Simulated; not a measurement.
**TiPbO3: density, localisation and related maps**

The calculation's input:

```
crystal:
  lattice:
    - [3.9193288085, 0.0, 0.0]
    - [0.0, 3.9193288085, 0.0]
    - [0.0, 0.0, 3.9193288085]
  atoms:
    - { symbol: Ti, position: [0.5, 0.5, 0.5] }
    - { symbol: Pb, position: [0.0, 0.0, 0.0] }
    - { symbol: O, position: [0.0, 0.5, 0.5] }
    - { symbol: O, position: [0.5, 0.0, 0.5] }
    - { symbol: O, position: [0.5, 0.5, 0.0] }
basis:
  ecutwfc: 420
kpoints:
  mp_grid: { grid: [8, 8, 8] }
  band_path: { path: [VBM, CBM], npoints: 2 }
hamiltonian:
  xc: pbesol
scf:
  occupations: { method: gaussian, width: 0.02 }
output:
  forces: true
  stress: true
  eigenvalues: true
  write_density: true
  write_potential: true
  elf: true
  volumetric_format: npy
```

Launched as:

```sh
dft run input.yaml --threads 2 --pin off --max-ram 5120MiB --backend cpu --events-out ev --progress --plain --runs-dir out
```

Below, planes, directions and counts refer to the conventional cell (a = 3.92 Å, b = 3.92 Å, c = 3.92 Å, α = 90.00°, β = 90.00°, γ = 90.00°).

Space group Pm-3m; computed without spin polarisation.

All numbers below come from DFT PBEsol, scalar-relativistic, plane waves, PAW.

The density is the valence pseudo-density of a PAW calculation; it isn't the true density close to the nuclei.

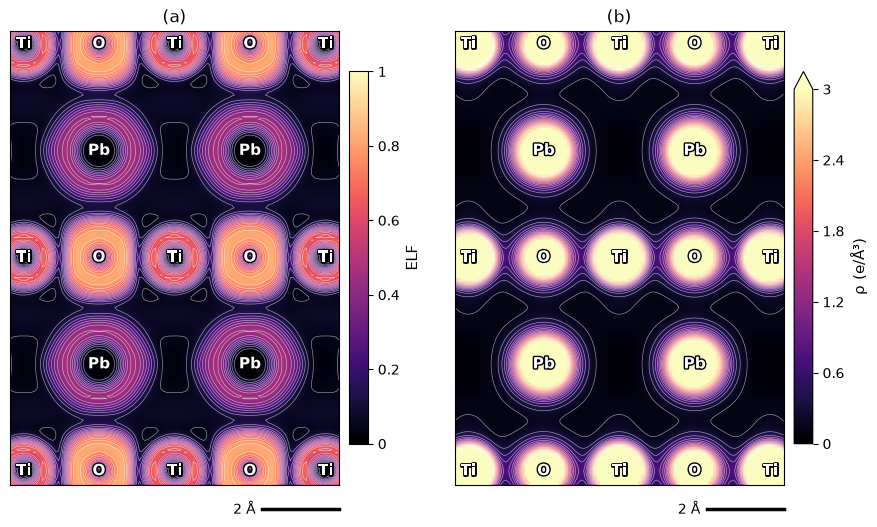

Figure 1. (a) ELF; (b) valence charge density (pseudo) on the (011̄) plane of the conventional cell.

**What do the fields say about this system?**

- Atoms in the plane: Ti, Pb and O.
- Ti–O (1.96 Å): ρ at the midpoint is about 0.7 e/Å³; the ELF peaks at about 0.85 in the valence shell of O, 0.6 Å from its nucleus, and is about 0.20 at the midpoint; no localised pair shows between them.
- Pb–O (2.77 Å): ρ at the midpoint is about 0.19 e/Å³; the ELF is about 0.10 at the midpoint; no localised pair shows between them.
- Between the atoms the lowest density in this plane is 0.05 e/Å³.
- The features right at Ti lie inside the PAW spheres, where the map follows smoothed inner orbitals and isn't to be read closely.

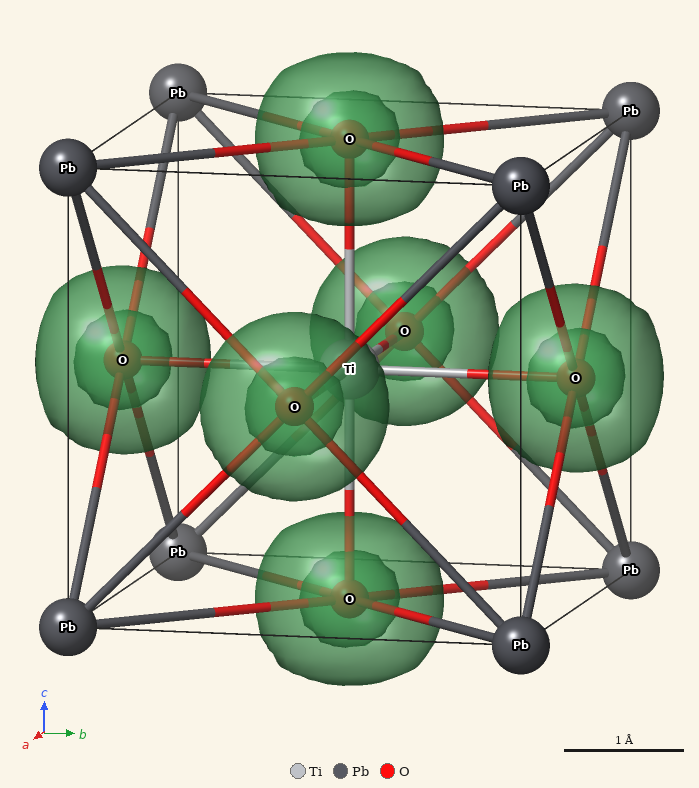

Figure 2. Isosurface of the electron localisation function at 0.75 (green), seen slightly off an axis. Only the valence region is drawn (cores and ρ < 0.01 e/Å³ removed). Sticks mark near contacts.

**What do the ELF domains correspond to?**

The ELF exceeds this value in three regions wrapped around O (the valence shell of each), counted in one cell of 5 atoms. Any copies at cell faces, edges or corners count once.

**Does the calculation make it a metal, or give it a gap?**

It is gapped, with a Kohn–Sham gap of 1.6 eV at the computed k-points, an upper bound to the gap of this method.
